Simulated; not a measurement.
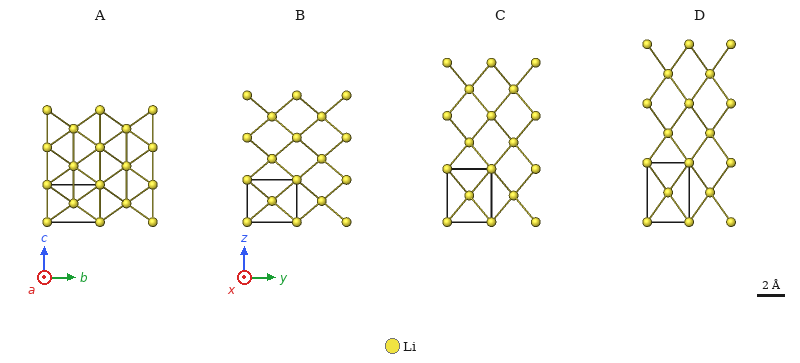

Frames of a one-coordinate scan of a crystal of Li (Im-3m). x, y and z are the Cartesian axes of the input. The picture is a ball-and-stick view of the conventional cell (2 times the calculation's cell), repeated 2 × 2 × 3 with one cell outlined, seen along the a axis. Lengths and directions refer to the drawn axes.

Method: DFT r2SCAN, scalar-relativistic, plane waves, PAW. Settings: plane-wave cutoff 500 eV; k-point mesh 22 × 22 × 22; occupations gaussian; smearing width 0.15 eV; no spin polarisation. Energies (free energies at the smearing named) are counted from the cell as listed in its source, which wasn't relaxed.

> Which coordinate changes from frame to frame?

The ratio of the cell's length along z to its lengths across, counted as 1 for the reference, is changed at fixed volume (a tetragonal or Bain path), with the atoms kept at their fractional coordinates. In the frames the relative ratio is 0.707 (A), 0.85 (B), 1.20 (C), 1.414 (D). Their energies are 51.3 meV/atom, 5.2 meV/atom, 0.0 meV/atom, −1.1 meV/atom.

Timing: 5 of the runs behind this (r2SCAN single point) took 4.4 to 14 s of wall time each (median 11 s), on one thread (processor not recorded). The program was a development build.
